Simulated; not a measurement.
# Run report: Co3Si, band-structure calculation (part 1 of 2)

The run: band-structure calculation of Co3Si (P6₃/mmc, 8 atoms in the cell). Method and program: DFT r2SCAN, scalar-relativistic, plane waves, PAW, spin-polarised.

The structure derives from a Materials Project entry. Figures and captions count atoms from 1; the log counts them from 0 in places.

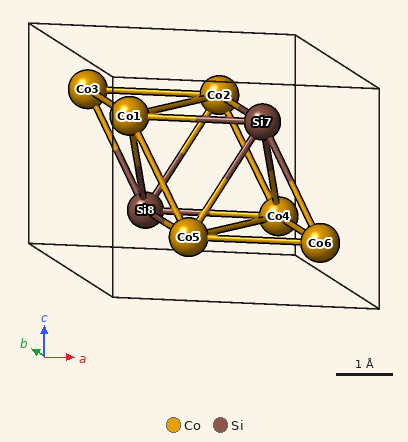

Fig. 1: The structure as given in the input (ball-and-stick view of the cell of the calculation, seen slightly off an axis; atoms are numbered from 1 in the order of the input). An atom can appear more than once, as a periodic image. Near neighbours in the periodic cell (some may lie outside the picture): Co has 8 Co at 2.42 to 2.49 Å and 4 Si at 2.45 to 2.46 Å; Si has 12 Co at 2.45 to 2.46 Å.

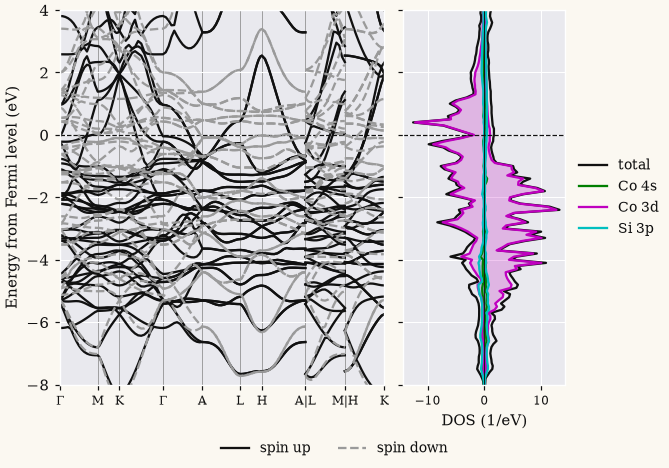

Fig. 2: Band structure along Γ–M–K–Γ–A–L–H–A|L–M|H–K and density of states (projected on Löwdin-orthogonalised atomic shells), with energies from the Fermi level. Bands cross the Fermi level: a metal at this level of theory.

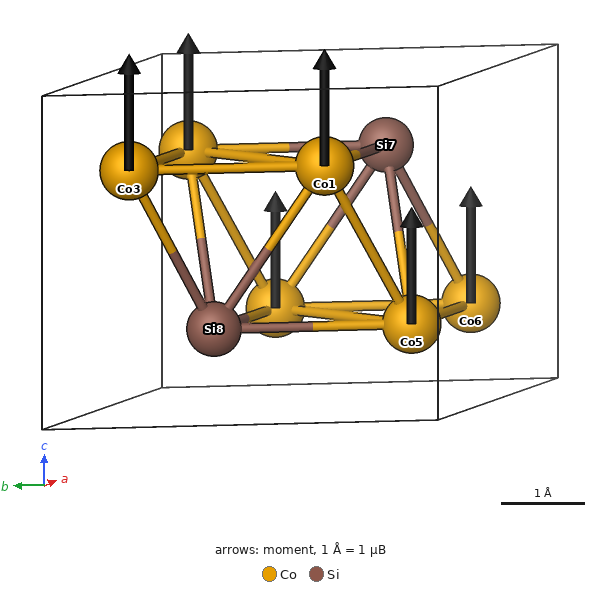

Fig. 3: Magnetic moments of the sites as black arrows (ball-and-stick view of the cell of the calculation, seen at an oblique angle; atoms are numbered from 1 in the order of the input); small moments hardly show. The run is collinear, so the axis drawn is arbitrary. Site moments: all 6 Co atoms (1.43 μB); Si7, Si8 (−0.08 μB). They are counted near the atoms and needn't add up to the moment of the cell.

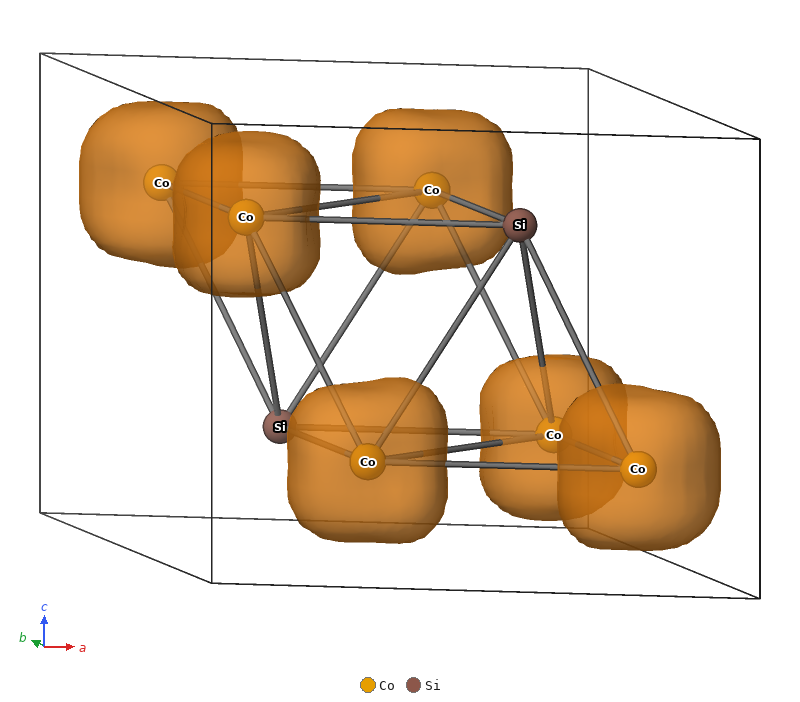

Fig. 4: Isosurface of the magnetisation density (up minus down) at +0.15 e/Å³ (orange), seen slightly off an axis. Sticks mark near contacts. The outline is the cell set on symmetry axes. The cell of the calculation (8 atoms) carries 7.9 μB net. The plotted fields are those of the smooth pseudo-waves, so they aren't physical inside the PAW spheres.

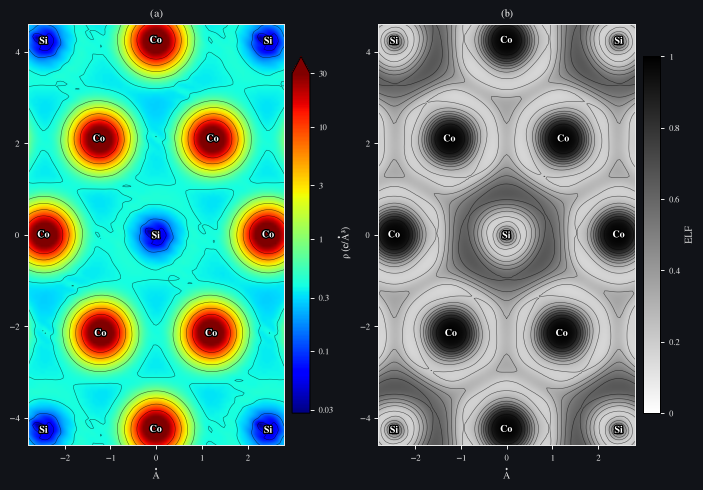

Fig. 5: (a) valence charge density (pseudo); (b) electron localisation function on the (001) plane of the conventional cell. Atoms in the plane: Co and Si. Co–Co (2.42 Å): ρ at the midpoint is about 0.39 e/Å³; the ELF is about 0.30 at the midpoint; no localised pair between them. Co–Si (2.45 Å): ρ at the midpoint is about 0.38 e/Å³; the ELF is about 0.45 at the midpoint. Co–Co (2.49 Å): the density is about 0.38 e/Å³ at the midpoint, with its minimum of 0.34 e/Å³ about 1.1 Å from Co; the ELF is about 0.30 at the midpoint (no shared electron pair). Away from the nuclei the density in this plane falls to 0.28 e/Å³ at its lowest. The strong features right at Co lie inside the PAW spheres (semicore, d or f shells) and say nothing about bonding.

The input that produced these results follows, with the program's output.

### Input file
```yaml
crystal:
  lattice:
    - [4.9089935439, 0.0, 0.0]
    - [-2.4544967719, 4.251313116, 0.0]
    - [0.0, 0.0, 4.0577356037]
  atoms:
    - { symbol: Co, position: [0.1688925873, 0.3377851747, 0.75], spin: 1.57 }
    - { symbol: Co, position: [0.6622148253, 0.8311074127, 0.75], spin: 1.57 }
    - { symbol: Co, position: [0.1688925873, 0.8311074127, 0.75], spin: 1.57 }
    - { symbol: Co, position: [0.8311074127, 0.6622148253, 0.25], spin: 1.57 }
    - { symbol: Co, position: [0.3377851747, 0.1688925873, 0.25], spin: 1.57 }
    - { symbol: Co, position: [0.8311074127, 0.1688925873, 0.25], spin: 1.57 }
    - { symbol: Si, position: [0.6666666667, 0.3333333333, 0.75] }
    - { symbol: Si, position: [0.3333333333, 0.6666666667, 0.25] }
basis:
  ecutwfc: 500
kpoints:
  mp_grid: { grid: [12, 12, 10] }
  band_path:
    path:
      - [[0.0, 0.0, 0.0], [0.5, 0.0, 0.0], [0.33333333, 0.33333333, 0.0], [0.0, 0.0, 0.0], [0.0, 0.0, 0.5], [0.5, 0.0, 0.5], [0.33333333, 0.33333333, 0.5], [0.0, 0.0, 0.5]]
      - [[0.5, 0.0, 0.5], [0.5, 0.0, 0.0]]
      - [[0.33333333, 0.33333333, 0.5], [0.33333333, 0.33333333, 0.0]]
    npoints: 14
hamiltonian:
  xc: r2scan
scf:
  occupations: { method: gaussian, width: 0.1 }
  n_extra_bands: 20
output:
  forces: true
  stress: true
  eigenvalues: true
  populations: true
  dos: { projected: true, de: 0.02, nscf_kmesh: { grid: [18, 18, 15] } }
  bader: true
  write_density: true
  write_potential: true
  elf: true
  volumetric_format: npy
magnetization:
  spin_polarized: true
checkpoint:
  read: start.run
  write: ck
  compress: false
  write_wavefunctions: false
  write_every: 100000
```

Launched with:
```bash
dft run input.yaml --threads 2 --pin off --max-ram 5120MiB --backend cpu --events-out ev --progress --plain --runs-dir out
```

### What the program printed
```
Warning: checkpoint.read: spin seed differs: saved 61af4e4763ae…, current 0b6f4847ab8d…; the loaded state replaces the seed-built initial guess (but the starting_ns of a DFT+U solve that opens without the state's occupation matrices), so the run may converge into the producing seed's basin, or, where the symmetry group that follows from this deck's starting moments and starting_ns does not hold the saved magnetisation, lose that magnetisation at its first build. Where atoms have moved since the state was saved, this difference can also decide whether moments are moved with them. A self-consistent run of this deck without the state starts from its starting moments and, under a DFT+U term, its starting_ns
scf.n_extra_bands = 20 over 55 filled bands (N_el = 110.0): the run solves 75 bands
Engine: dft, aarch64-unknown-linux-gnu
Pseudopotentials: kind: paw
Pseudopotential: Co, paw, valence charge 17, recommended cutoff 500 eV (meta_gga), Co.paw
Pseudopotential: Si, paw, valence charge 4, recommended cutoff 500 eV (meta_gga), Si.paw
Functional definition: r2SCAN
  parameter k0 = 0.174
  parameter k1 = 0.065
  parameter a1 = 4.9479
  exchange = r2scan_x(k0 = k0, k1 = k1, a1 = a1)
  correlation = r2scan_c
Crystal: 8 atoms, lattice volume = 84.684 Å³
Basis set: ecut = 500 eV, 2133 PW (Γ), exchange–correlation on 144×144×120 points (64 copies of the dense FFT grid, shifted against one another)
Bands: 75, of which v1, the nominal top of the filled ones, is band 55 counted from 1 (54 counted from 0)
Symmetry: 24 space group operations
Space group: P63/mmc (ITA 194), of the structure as read, at distance tolerance 4.4e-5 Å
Magnetic group: BNS 194.263 (UNI 1493), of the structure as read, at distance tolerance 4.4e-5 Å
k-points: 114 of 1440
Non-local potential: Co, projectors of the file, l = 0: 3, l = 1: 2, l = 2: 3, l = 3: 1
Non-local potential: Si, projectors of the file, l = 0: 2, l = 1: 2, l = 2: 2
PAW form: soft (Blöchl's): semilocal exchange-correlation on the pseudo side does not see the compensation charge
PAW frozen core: Co, regenerated for the run's functional (the file was generated under x = pbe(κ = 0.804, μ = 0.2195149727645171), c = pbe(β = 0.06672455060314922))
PAW frozen core: Si, regenerated for the run's functional (the file was generated under x = pbe(κ = 0.804, μ = 0.2195149727645171), c = pbe(β = 0.06672455060314922))
PAW one-centre angular grid: Co, 590 points (default); XC on 160 Gauss nodes
PAW one-centre angular grid: Si, 302 points (default); XC on 160 Gauss nodes
Initial density: read from a saved state, or passed on in memory by an earlier SCF of this step, an earlier step, the calling program or the single point that the run made first
Stability of the state it starts from, as read at its close in the collinear treatment: not read, because the mixer in use, unlike msr1, does not test its closes by its own steps (another_mixer); its run was given moments
Starting moments: Σ|m| = 9.42 μB on 6 of 8 sites; this step starts from the density that it was given
Initial wavefunctions: pseudopotential atomic-orbital guess
Functional: x = r2scan, c = r2scan; τ floored in thin density (d = 2e-4 eV/Å³)
iter 1 solved again at ethr=2.25e-7 eV; its pass at ethr=3.10e-3 eV (dr2=2.48e-4 eV) is discarded
SCF iter   1: F=—  HF=-32068.635369 eV  |F-HF|=—  |Δ(HF+E_count)|=         —  Δρ=4.26e-7 (↑4.26e-7 ↓4.04e-7)  dr2=2.19e-10  dr2_τ=8.11e-11  dr2_m=7.84e-12  M=7.879 μB ∫|m|=9.358 μB  β_m=1.20  ethr=2.25e-7  ⟨swp⟩=3.0  Hψ=110051  notcnv=0
eigensolver tolerance schedule: the retry pair's looser diagonalisation over-reported the residual by 1133002.23 of it (diagonalisation noise at an unbounded share of the residual, at the tolerance the schedule requests for it); recorded, not acted on — ethr = c·dr2/N_el stays at c = 1.0e-1
preconditioner: auto → Kerker (q_TF=auto, 2.850 Å⁻¹)  [metal: Δε(μ)=0.006 eV  Ē_g=9.405 eV  σ=0.100 eV  W_gap=0.03  n_scr=26 (ndim 8)  ℏωp=31.8 eV  f_vac=0.001  D(μ)=4.52/eV (n_scr^D=46)]
spin=Collinear: Kerker preconditioning applied to the charge; magnetization (m = ρ↑ − ρ↓) channel mixes plain (no charge-response kernel on spin).
SCF iter   2: F=—  HF=-32068.635372 eV  |F-HF|=—  |Δ(HF+E_count)|=   2.36e-6  Δρ=2.06e-7 (↑1.40e-7 ↓2.06e-7)  dr2=1.88e-11  dr2_τ=6.35e-11  dr2_m=1.50e-11  M=7.879 μB ∫|m|=9.358 μB  β_m=1.20  ethr=1.00e-12  ⟨swp⟩=11.8  Hψ=123442  notcnv=0  κ⁻¹=1.0e0(r=1)
SCF iter   3: F=-32068.635372 eV  HF=-32068.635372 eV  |F-HF|=1.09e-11  |Δ(HF+E_count)|=  3.27e-11  Δρ=9.59e-8 (↑8.15e-8 ↓9.59e-8)  dr2=9.18e-12  dr2_τ=7.00e-12  dr2_m=1.25e-12  M=7.879 μB ∫|m|=9.358 μB  ethr=1.00e-12  ⟨swp⟩=4.0  Hψ=66828  notcnv=0
SCF 1 converged in 3 iterations: F = -32068.635372 eV  dr2 = 9.18e-12
  greatest PAW one-centre occupation: 1.004 electrons in one spin orbital (limit 2), on the Co atom at site 4 (counted from 0), in its partial waves of l = 1
Symmetry: 12 space group operations
k-points: 114 of 1440 (time reversal used)
Initial wavefunctions: those read from a saved state, or passed on in memory by an earlier step or the calling program
iter 1 solved again at ethr=1.00e-12 eV; its pass at ethr=9.09e-7 eV (dr2=9.18e-12 eV) is discarded
```

Time and hardware: the r2SCAN single point behind this (8 atoms in its input) took 7 min of wall time on 2 threads of Arm Neoverse V1, with a peak memory of 2.1 GiB. The host was shared, so the time is rough. The program was a development build.
